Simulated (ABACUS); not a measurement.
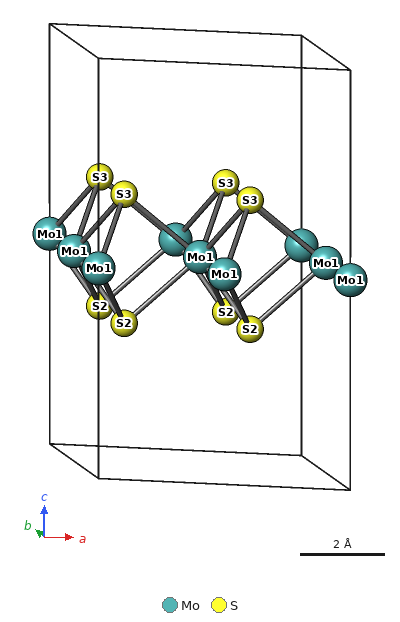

The input geometry (ball-and-stick view of the 2 × 2 repeat of the cell, with the vacuum cut short, seen slightly off an axis; atoms are numbered from 1 in the order of the input). An atom can appear more than once, as a periodic image. Near neighbours in the periodic cell (some may lie outside the picture): Mo has 6 S at 2.41 Å; S has 3 Mo at 2.41 Å.

# Electronic-structure run, with input and output: MoS₂ (part 1 of 2)

MoS₂ (3 atoms in the cell), computed with Kohn-Sham DFT of a periodic cell, LDA, GBRV ultrasoft 1.5 LDA, no spin polarisation (ABACUS 3.10.1).

The structure derives from a Materials Project entry.

**Output**
```
ABACUS v3.10.1

               Atomic-orbital Based Ab-initio Computation at UStc

 ------------------------------------------------------------------------------------

 READING GENERAL INFORMATION
                           global_out_dir = OUT.MoS2/
                           global_in_card = INPUT
                               pseudo_dir = ./
                              orbital_dir =
                                    DSIZE = 4
                                    GSIZE = 1

 READING UNITCELL INFORMATION
                                    ntype = 2
                  lattice constant (Bohr) = 6.01713
              lattice constant (Angstrom) = 3.18412

 READING ATOM TYPE 1
                               atom label = Mo
                      L=0, number of zeta = 1
                      L=1, number of zeta = 1
                      L=2, number of zeta = 1
             number of atom for this type = 1

 READING ATOM TYPE 2
                               atom label = S
                      L=0, number of zeta = 1
                      L=1, number of zeta = 1
                      L=2, number of zeta = 1
             number of atom for this type = 2

                        TOTAL ATOM NUMBER = 3
DIRECT COORDINATES
    atom                   x                   y                   z     mag                  vx                  vy                  vz
taud_Mo1            0.0000000000        0.0000000000        0.0000000000  0.0000        0.0000000000        0.0000000000        0.0000000000
taud_S1            0.3333333333        0.6666666667        0.9105070200  0.0000        0.0000000000        0.0000000000        0.0000000000
taud_S2            0.3333333333        0.6666666667        0.0894929800  0.0000        0.0000000000        0.0000000000        0.0000000000

                          Volume (Bohr^3) = 1027.12
                             Volume (A^3) = 152.203

 Lattice vectors: (Cartesian coordinate: in unit of a_0)
                   +1                  +0                  +0
                 -0.5           +0.866025                  +0
                   +0                  +0            +5.44407
 Reciprocal vectors: (Cartesian coordinate: in unit of 2 pi/a_0)
                   +1            +0.57735                  -0
                   -0             +1.1547                  -0
                   +0                  -0           +0.183686
 The esolver type has been set to : ksdft_pw

                PAO radial cut off (Bohr) = 10

 Read in pseudopotential file is mo_lda_v1.uspp.F.UPF
                     pseudopotential type = US
          exchange-correlation functional = PZ
                 nonlocal core correction = 1
                        valence electrons = 14
                                     lmax = 2
                           number of zeta = 5
                     number of projectors = 6
                           L of projector = 0
                           L of projector = 0
                           L of projector = 1
                           L of projector = 1
                           L of projector = 2
                           L of projector = 2
                PAO radial cut off (Bohr) = 10

 Read in pseudopotential file is s_lda_v1.4.uspp.F.UPF
                     pseudopotential type = US
          exchange-correlation functional = PZ
                 nonlocal core correction = 1
                        valence electrons = 6
                                     lmax = 2
                           number of zeta = 2
                     number of projectors = 6
                           L of projector = 0
                           L of projector = 0
                           L of projector = 1
                           L of projector = 1
                           L of projector = 2
                           L of projector = 2
     initial pseudo atomic orbital number = 21

 SETUP THE ELECTRONS NUMBER
            electron number of element Mo = 14
      total electron number of element Mo = 14
             electron number of element S = 6
       total electron number of element S = 12
            AUTOSET number of electrons:  = 26
                           occupied bands = 13
                                   NBANDS = 23
                                   NLOCAL = 27

%%%%%%%%%%%%%%%%%%%%%%%%%%%%%%%%%%%%%%%%%%%%%%%%%%%%%%%%%%%%%%%%%%%%%%%%%%%%%%%%%%%%%%%%%%%%%%%%%%%%%%%%%%
 Warning: the number of valence electrons in pseudopotential > 6 for Mo: [Kr] 4d5 5s1
 Pseudopotentials with additional electrons can yield (more) accurate outcomes, but may be less efficient.
 If you're confident that your chosen pseudopotential is appropriate, you can safely ignore this warning.
%%%%%%%%%%%%%%%%%%%%%%%%%%%%%%%%%%%%%%%%%%%%%%%%%%%%%%%%%%%%%%%%%%%%%%%%%%%%%%%%%%%%%%%%%%%%%%%%%%%%%%%%%%

 SETUP THE PLANE WAVE BASIS
 energy cutoff for charge/potential (unit:Ry) = 160
            fft grid for charge/potential = [ 25, 25, 135 ]
                        fft grid division = [ 1, 1, 1 ]
        big fft grid for charge/potential = [ 36, 36, 192 ]
                                     nbxx = 248832
                                     nrxx = 84375

 SETUP PLANE WAVES FOR CHARGE/POTENTIAL
                    number of plane waves = 34955
                         number of sticks = 397

 PARALLEL PW FOR CHARGE/POTENTIAL
     PROC   COLUMNS(POT)             PW
        1            397          34955
 --------------- sum -------------------
        1            397          34955
                            number of |g| = 1856
                                  max |g| = 146.733
                                  min |g| = 0

 energy cutoff for dense charge/potential (unit:Ry) = 320
      fft grid for dense charge/potential = [ 36, 36, 192 ]
                                     nrxx = 248832

 SETUP PLANE WAVES FOR dense CHARGE/POTENTIAL
                    number of plane waves = 99283
                         number of sticks = 805

 PARALLEL PW FOR dense CHARGE/POTENTIAL
     PROC   COLUMNS(POT)             PW
        1            805          99283
 --------------- sum -------------------
        1            805          99283
                            number of |g| = 4715
                                  max |g| = 293.466
                                  min |g| = 0

----------- Double Check Mixing Parameters Begin ------------
mixing_type: broyden
mixing_beta: 0.7
mixing_gg0: 1
mixing_gg0_min: 0.1
mixing_ndim: 8
----------- Double Check Mixing Parameters End ------------

 LATTICE VECTORS: (CARTESIAN COORDINATE: IN UNIT OF A0)
                   +1                  +0                  +0
                 -0.5           +0.866025                  +0
                   +0                  +0            +5.44407
                       right hand lattice = 1
                                   NORM_A = 1
                                   NORM_B = 1
                                   NORM_C = 5.44407
                           ALPHA (DEGREE) = 90
                           BETA  (DEGREE) = 90
                           GAMMA (DEGREE) = 120

 The lattice vectors have been changed (STRU_SIMPLE.cif)

(for optimal symmetric configuration:)
                             BRAVAIS TYPE = 4
                     BRAVAIS LATTICE NAME = 04. Hexagonal cell
                                    ibrav = 4
                                    IBRAV = 4
                                  BRAVAIS = HEXAGONAL CELL
                       LATTICE CONSTANT A = 1
                                C/A RATIO = 5.44407
Original cell was already a primitive cell.
                        ROTATION MATRICES = 24
              PURE POINT GROUP OPERATIONS = 12
                   SPACE GROUP OPERATIONS = 12
                                       C2 = 3
                                       C3 = 2
                                       C4 = 0
                                       C6 = 0
                                       S1 = 4
                                       S3 = 2
                                       S4 = 0
                                       S6 = 0
                              POINT GROUP = D_3h
                                       C2 = 3
                                       C3 = 2
                                       C4 = 0
                                       C6 = 0
                                       S1 = 4
                                       S3 = 2
                                       S4 = 0
                                       S6 = 0
               POINT GROUP IN SPACE GROUP = D_3h

 SETUP K-POINTS
                                    nspin = 1
                   Input type of k points = Monkhorst-Pack(Gamma)
                                   nkstot = 128
                       right hand lattice = 1
(for reciprocal lattice: )
                             BRAVAIS TYPE = 4
                     BRAVAIS LATTICE NAME = 04. Hexagonal cell
                                    ibrav = 4
                       right hand lattice = 1
(for k-lattice: )
                             BRAVAIS TYPE = 4
                     BRAVAIS LATTICE NAME = 04. Hexagonal cell
                                    ibrav = 4
                       right hand lattice = 1
                        ROTATION MATRICES = 24
                               nkstot_ibz = 20
K-POINTS REDUCTION ACCORDING TO SYMMETRY
     IBZ    DIRECT_X    DIRECT_Y    DIRECT_Z  WEIGHT  ibz2bz
       1  0.00000000  0.00000000  0.00000000  0.0078       0
       2 -0.12500000  0.12500000  0.00000000  0.0469       1
       3 -0.25000000  0.25000000  0.00000000  0.0469       2
       4 -0.37500000  0.37500000  0.00000000  0.0469       3
       5  0.50000000  0.50000000  0.00000000  0.0234       4
       6 -0.12500000  0.25000000  0.00000000  0.0469       9
       7 -0.25000000  0.37500000  0.00000000  0.0938      10
       8  0.50000000  0.37500000  0.00000000  0.0938      11
       9  0.50000000  0.25000000  0.00000000  0.0469      18
      10  0.37500000  0.37500000  0.00000000  0.0469      19
      11  0.00000000  0.00000000  0.50000000  0.0078      64
      12 -0.12500000  0.12500000  0.50000000  0.0469      65
      13 -0.25000000  0.25000000  0.50000000  0.0469      66
      14 -0.37500000  0.37500000  0.50000000  0.0469      67
      15  0.50000000  0.50000000  0.50000000  0.0234      68
      16 -0.12500000  0.25000000  0.50000000  0.0469      73
      17 -0.25000000  0.37500000  0.50000000  0.0938      74
      18  0.50000000  0.37500000  0.50000000  0.0938      75
      19  0.50000000  0.25000000  0.50000000  0.0469      82
      20  0.37500000  0.37500000  0.50000000  0.0469      83

                               nkstot now = 20
[... K-POINTS DIRECT COORDINATES: 20 rows ...]

           k-point number in this process = 5
       minimum distributed K point number = 5
[... stars of the k points ...]

[... K-POINTS CARTESIAN COORDINATES: 5 rows ...]

[... K-POINTS DIRECT COORDINATES: 5 rows ...]

 SETUP PLANE WAVES FOR WAVE FUNCTIONS
     energy cutoff for wavefunc (unit:Ry) = 40
              fft grid for wave functions = [ 25, 25, 135 ]
                    number of plane waves = 6899
                         number of sticks = 139

 PARALLEL PW FOR WAVE FUNCTIONS
     PROC   COLUMNS(POT)             PW
        1            139           6899
 --------------- sum -------------------
        1            139           6899

 SETUP NONLOCAL PSEUDOPOTENTIALS IN PLANE WAVE BASIS
 Mo non-local projectors:
 projector 1 L=0
 projector 2 L=0
 projector 3 L=1
 projector 4 L=1
 projector 5 L=2
 projector 6 L=2
 S non-local projectors:
 projector 1 L=0
 projector 2 L=0
 projector 3 L=1
 projector 4 L=1
 projector 5 L=2
 projector 6 L=2
      TOTAL NUMBER OF NONLOCAL PROJECTORS = 54

 Init Non-Local PseudoPotential table :
 Init Non-Local-Pseudopotential done.

                                     npwx = 4394

 Make real space PAO into reciprocal space.
       max mesh points in Pseudopotential = 725
     dq(describe PAO in reciprocal space) = 0.01
                                    max q = 763

 number of pseudo atomic orbitals for Mo is 5
WARNING: norm of atomic wavefunction # 3 of atomic type Mo is 0.999995, renormalized
WARNING: norm of atomic wavefunction # 4 of atomic type Mo is 0.999798, renormalized
WARNING: norm of atomic wavefunction # 5 of atomic type Mo is 0.99134, renormalized

 number of pseudo atomic orbitals for S is 2
WARNING: norm of atomic wavefunction # 2 of atomic type S is 0.999996, renormalized

 -------------------------------------------
 SELF-CONSISTENT
 -------------------------------------------
                                 init_chg = atomic

 PW ALGORITHM --------------- ION=   1  ELEC=   1--------------------------------

 Notice: Threshold on eigenvalues was too large.
 hsover_error=0.26 > DRHO=0.118255
 Origin diag ethr = 0.01
 New diag ethr = 0.000454828

 Density error is 0.118932185594
                          Error Threshold = 0.000454827857105
----------------------------------------------------------
     Energy           Rydberg                 eV
----------------------------------------------------------
 E_KohnSham     -187.8670530858      -2556.0623884351
 E_Harris       -180.9678961916      -2462.1945432782
 E_Fermi        -0.0506448397        -0.6890583939
----------------------------------------------------------

 PW ALGORITHM --------------- ION=   1  ELEC=   2--------------------------------

 Density error is 0.00702622791504
                          Error Threshold = 0.000457431483052
----------------------------------------------------------
     Energy           Rydberg                 eV
----------------------------------------------------------
 E_KohnSham     -187.8845158996      -2556.2999822065
 E_Harris       -187.1106952991      -2545.7716128091
 E_Fermi        -0.0130575809        -0.1776575023
----------------------------------------------------------

 PW ALGORITHM --------------- ION=   1  ELEC=   3--------------------------------

 Density error is 0.0108806935914
                          Error Threshold = 2.70239535194e-05
----------------------------------------------------------
     Energy           Rydberg                 eV
----------------------------------------------------------
 E_KohnSham     -187.8837959109      -2556.2901862569
 E_Harris       -184.7051148578      -2513.0420118102
 E_Fermi        -0.0151591514        -0.2062508360
----------------------------------------------------------

 PW ALGORITHM --------------- ION=   1  ELEC=   4--------------------------------

 Density error is 0.00277365588691
                          Error Threshold = 2.70239535194e-05
----------------------------------------------------------
     Energy           Rydberg                 eV
----------------------------------------------------------
 E_KohnSham     -187.8852968712      -2556.3106078698
 E_Harris       -187.4409929127      -2550.2655423906
 E_Fermi        0.0020009891         0.0272248534
```

Launch command: `OMP_NUM_THREADS=1 mpirun -np 4 abacus > log`.
